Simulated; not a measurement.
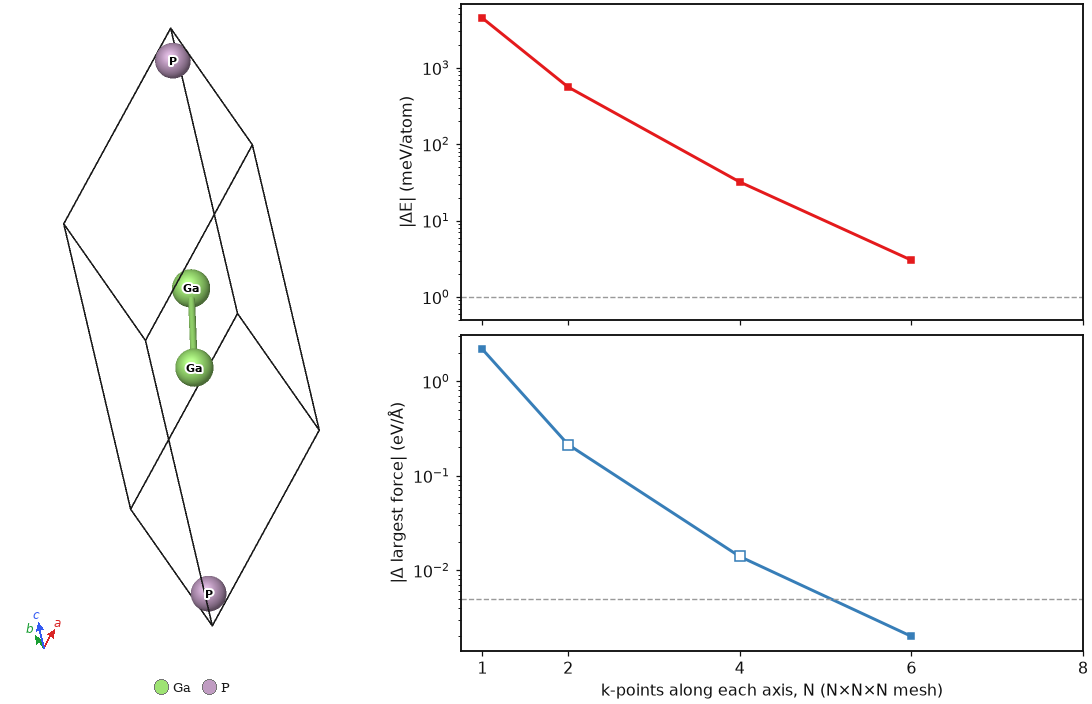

Beside the plot: the structure.

One cell, run at 5 values of the k-point mesh.
- system: GaP (P1, 4 atoms in the cell)
- method: DFT PBE, scalar-relativistic, plane waves, PAW; cutoff 420 eV, Gaussian smearing of 0.02 eV
ΔE is the free energy less its value at the densest setting, 8×8×8.
Dashed lines or grey bands mark the tolerance: 1 meV/atom and 0.005 eV/Å.
On logarithmic panels, open markers lie below the reference value and filled ones above.
The atoms sit off their equilibrium sites.

> What is enough for the free energy to 1 meV/atom?

The free energy at the last setting but one, 6×6×6, is still more than 1 meV/atom from the densest setting's value, so the scan doesn't show it converged. It is off by 4500 meV/atom at 1×1×1, 32 meV/atom at 4×4×4 and 3 meV/atom at 6×6×6 (always above it). The system has a gap at this level.

> And the largest force, to 0.005 eV/Å?

The largest force is within 0.005 eV/Å of the densest setting's value from 6×6×6 on. It is off by 2.2 eV/Å at 1×1×1, 0.21 eV/Å at 2×2×2 and 0.014 eV/Å at 4×4×4.

Time and hardware: 5 timed runs behind this (PBE single point; inputs of 4 atoms) took 0.59 to 30 s of wall time each (median 4.1 s), on one thread of Intel Xeon Platinum 8488C (Sapphire Rapids). The hosts were shared with other jobs. The program was a development build.
